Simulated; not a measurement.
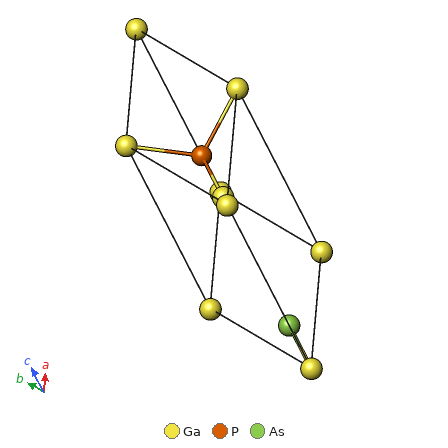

System: Ga₂AsP, space group R3m (No. 160). The picture shows the cell.

Starting cell:
```yaml
crystal:
  lattice:
    - [1.96511, 1.13456, 6.41726]
    - [-1.96511, 1.13456, 6.41726]
    - [0.00000, -2.26911, 6.41726]
  atoms:
    - { symbol: Ga, position: [0.99756, 0.99756, 0.99756] }
    - { symbol: Ga, position: [0.50249, 0.50249, 0.50249] }
    - { symbol: P, position: [0.62502, 0.62502, 0.62502] }
    - { symbol: As, position: [0.12493, 0.12493, 0.12493] }
```

Method: one atom of a crystal moved along a line, all else fixed, by plane-wave density functional theory with PAW datasets, free energies less that of the undisturbed cell; scalar-relativistic. Level: r2SCAN, no spin polarisation.

- wave cutoff: 500 eV
- k mesh: 12×12×12
- occupations: Gaussian
- smearing width: 0.05 eV
- k shift: (0, 0, 0) (mesh steps)
- start: as given
- moved atom: 1
- direction: (1, 0, 0) (Cartesian unit vector)

The points at displacement −0.36, −0.18, 0.09, 0.27 and 0.45 follow from computed ones by symmetry.

Predict the energy change and force along the direction (sum over moved atoms) against displacement. The displacement takes the values −0.45, −0.36, −0.27, −0.18, −0.09, 0.00, 0.09, 0.18, 0.27, 0.36, 0.45 Å.

The energy rises on both sides of the starting structure, which is therefore the lowest of these points. The energy change is 0.9665 eV/cell at displacement −0.45 Å and 0.9665 eV/cell at 0.45 Å; the lowest computed point is at displacement 0.00 Å (0.0000 eV/cell), in a single well. The force along the direction (sum over moved atoms) falls from 4.54 eV/Å at displacement −0.45 Å to −4.54 eV/Å at 0.45 Å, and changes sign near 0.00 Å. The harmonic force constant k (E = k x²/2 near the start) is 9 eV/Å².

| displacement (Å) | energy change (eV/cell) | force along the direction (sum over moved atoms) (eV/Å) |
| --- | --- | --- |
| −0.45 | 0.9665 | 4.54 |
| −0.36 | 0.6059 | 3.49 |
| −0.27 | 0.3353 | 2.54 |
| −0.18 | 0.1472 | 1.65 |
| −0.09 | 0.0365 | 0.81 |
| 0.00 | 0.0000 | 0.00 |
| 0.09 | 0.0365 | −0.81 |
| 0.18 | 0.1472 | −1.65 |
| 0.27 | 0.3353 | −2.54 |
| 0.36 | 0.6059 | −3.49 |
| 0.45 | 0.9665 | −4.54 |

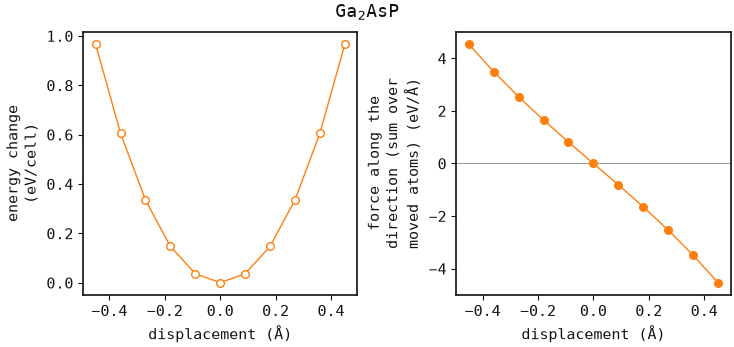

Note: reference crystal is not relaxed.

Time and hardware: 5 of the runs behind this (r2SCAN single point; inputs of 4 atoms) took 2.9 to 3.3 min of wall time each (median 3.2 min), on 2 threads of Arm Neoverse V2. Launch command: `dft run input.yaml --threads 2 --pin off --max-ram 5120MiB --backend cpu --events-out ev --progress --plain --runs-dir out`. The hosts were shared, and the program was a development build.
